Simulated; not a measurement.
Ti$_{3}$O

```
CELL_PARAMETERS angstrom
5.13534 0.00000 0.00000
-2.56767 4.44734 0.00000
0.00000 0.00000 14.23534
ATOMIC_POSITIONS crystal
Ti 0.66173 0.66127 0.25553
Ti 0.66221 0.66213 0.92154
Ti 0.66720 0.99474 0.41147
Ti 0.66720 0.67246 0.58853
Ti 0.33787 0.33779 0.07846
Ti 0.66221 0.00008 0.07846
Ti 0.33787 0.00008 0.92154
Ti 0.99954 0.66127 0.74447
Ti 0.00526 0.67246 0.41147
Ti 0.99954 0.33827 0.25553
Ti 0.33873 0.00046 0.25553
Ti 0.00526 0.33280 0.58853
Ti 0.66173 0.00046 0.74447
Ti 0.99992 0.33779 0.92154
Ti 0.99992 0.66213 0.07846
Ti 0.33873 0.33827 0.74447
Ti 0.32754 0.99474 0.58853
Ti 0.32754 0.33280 0.41147
O 0.33333 0.66667 0.16679
O 0.66667 0.33333 0.83306
O 0.66667 0.33333 0.16694
O 0.33333 0.66667 0.83321
O 0.00000 0.00000 0.50000
O 0.33333 0.66667 0.50000
```

Space group P312; a structure from a database of computed crystals, not necessarily the ambient phase; computed pressure about −4 GPa in this cell; computed without spin polarisation.

Level of theory: DFT PBEsol, scalar-relativistic, plane waves, PAW.

### What can the converged valence pseudo-density and electron localisation function tell about the bonding?

Ti–O (2.12 Å): the density is about 0.45 e/Å³ at the midpoint; the ELF peaks at about 0.80 in the valence shell of O, 0.6 Å from its nucleus, and is about 0.10 at the midpoint (no localised pair shows between them).
Ti–Ti (2.83 Å): ρ is about 0.21 e/Å³ halfway; the ELF is about 0.20 at the midpoint: no localised pair shows between them.
Ti–Ti (3.06 Å): ρ is about 0.16 e/Å³ halfway; the ELF is about 0.15 at the midpoint; no localised pair shows between them.
The ELF has a maximum of about 0.80 in the space between the atoms, 1.8 Å from four Ti atoms, on no atom or two-centre bond.

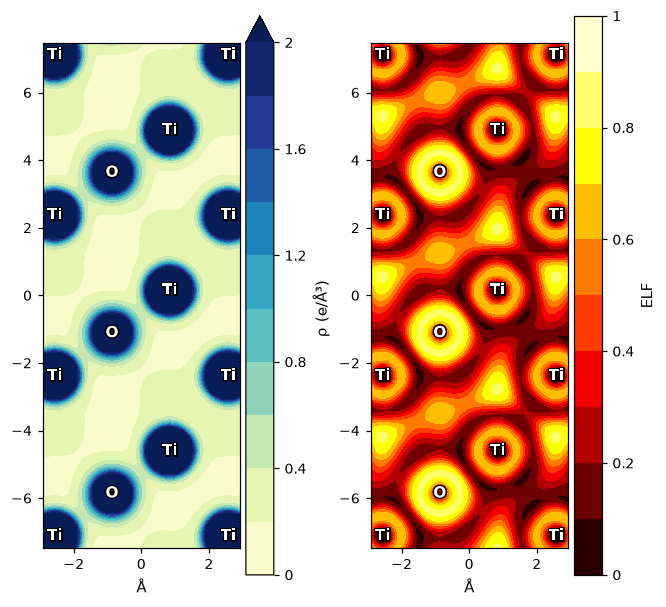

Computed valence pseudo-density and electron localisation function on the (100) plane of the conventional cell, in this order. 

Time and hardware: the PBEsol single point behind this (24 atoms in its input) took 3.1 min on 4 threads of Arm Neoverse V1, with a peak memory of 2.9 GiB. Command: `dft run input.yaml --threads 4 --pin off --max-ram 10240MiB --backend cpu --events-out ev --progress --plain --runs-dir out`. The host was shared, so the time is rough. The program was a development build.
